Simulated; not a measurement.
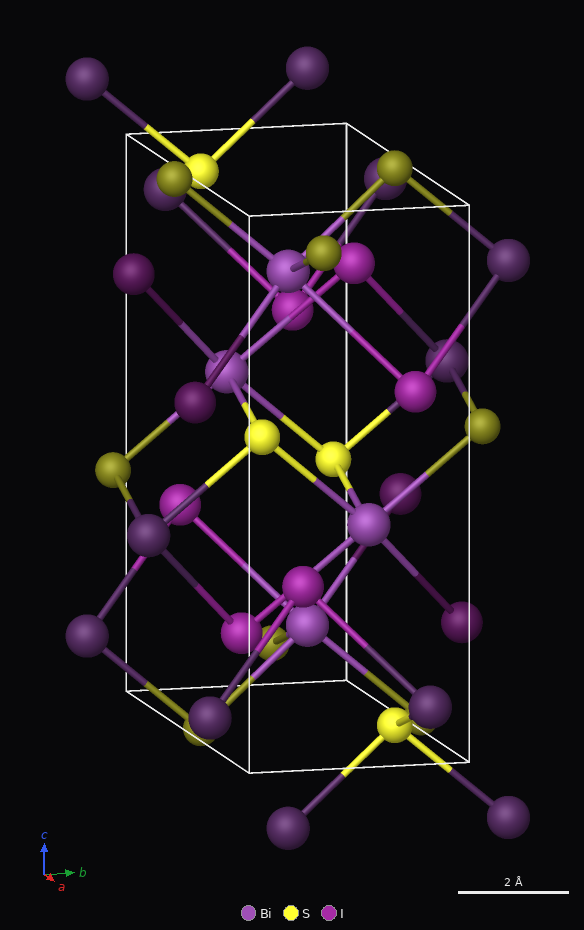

We look at a ball-and-stick model of the crystal slightly off an axis. The parallelepiped is the conventional unit cell. Every bond is drawn to its end, so some atoms lie outside the box, in fainter colours.

BiSI, space group Pnma (No. 62), a = 8.572 Å, b = 4.174 Å, c = 10.359 Å, α = 90.00°, β = 90.00°, γ = 90.00°. The cell started as a structure listed in the Materials Project. Earlier steps of the study may have refined or changed the cell and positions. It went into a calculation with the program.

This one geometry was computed with an electronic-structure code (DFT, plane waves, PAW) at five levels of theory: PBE0, r2SCAN, HSE06, PBE with spin-orbit coupling and PBE.

Which level gives the highest pressure at this volume, and what does that say about its equilibrium volume?

Answer. Highest: PBE with spin-orbit coupling (2.1 GPa) and PBE (1.8 GPa), which points to the largest equilibrium volume. Lowest, with the smallest volume: PBE0 (0.1 GPa) and HSE06 (0.2 GPa). Levels within 0.5 GPa of each other can't be told apart.

How does the band gap change with the level of theory?

Answer. PBE with spin-orbit coupling: a gap of 1.10 eV, indirect; PBE: a gap of 1.78 eV, indirect; r2SCAN: a gap of 2.10 eV, indirect; HSE06: a gap of 2.48 eV, indirect; PBE0: a gap of 3.11 eV, indirect.

Collect the results in a table.

Answer.
| level | cutoff (eV) | k-mesh of the run's cell | gap (eV) | pressure (GPa) |
| --- | --- | --- | --- | --- |
| PBE0 | 420 | 2×4×2 | 3.11 | 0.1 |
| r2SCAN | 500 | 4×6×4 | 2.10 | 0.9 |
| HSE06 | 420 | 2×4×2 | 2.48 | 0.2 |
| PBE with spin-orbit coupling | 420 | 4×6×4 | 1.10 | 2.1 |
| PBE | 420 | 4×6×4 | 1.78 | 1.8 |

Gaps are taken on the k-mesh, the band path or extra points of each run.

Time and hardware: 5 timed runs behind this (inputs of 12 atoms) took 7.1 s to 2.2 min of wall time each (median 12 s), on one NVIDIA H100 GPU, with 2 threads of AMD EPYC 7R13 (Zen 3). Among them: r2SCAN single point, 7.1 s; PBE band structure, 11 s; HSE06 single point, 83 s; PBE0 single point, 2.2 min. The times give a sense of scale, and aren't a controlled comparison. The hosts were shared, and the program was a development build.
